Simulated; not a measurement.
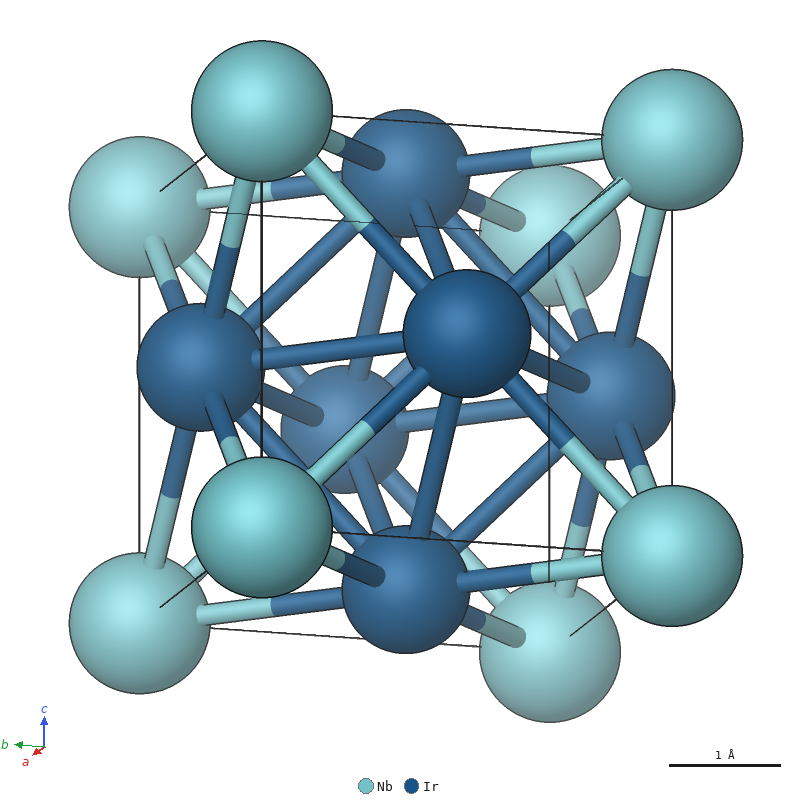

This ball-and-stick model is shown from a general direction. The lines enclose the conventional unit cell; boundary atoms appear with their images.

Connected in the drawing: Ir–Ir up to 3.08 Å, Ir–Nb up to 3.08 Å (cut-off distances).

What composition does the cell have?

Answer. NbIr3. The cell holds 1 Nb, 3 Ir, counting shared atoms by their share.

Which Bravais lattice does it have?

Answer. Primitive cubic.

To which structure type does it belong?

Answer. Cu₃Au (L1₂) type.

The starting point was a structure as deposited in the Crystallography Open Database. Earlier steps of the study may have refined or changed the cell and positions. It was run through an electronic-structure code as a DFT input.

At this level of theory the cell isn't at rest (compressed, at 8 GPa), so its distances can differ from those at equilibrium, the more so the softer the solid.

The PBE single point with spin-orbit coupling behind this (4 atoms in its input) took 18 s of wall time on 8 threads of Intel Xeon at 2.7 GHz, with a peak memory of 1.1 GiB. The host was shared, so the time is rough. The program was a development build.
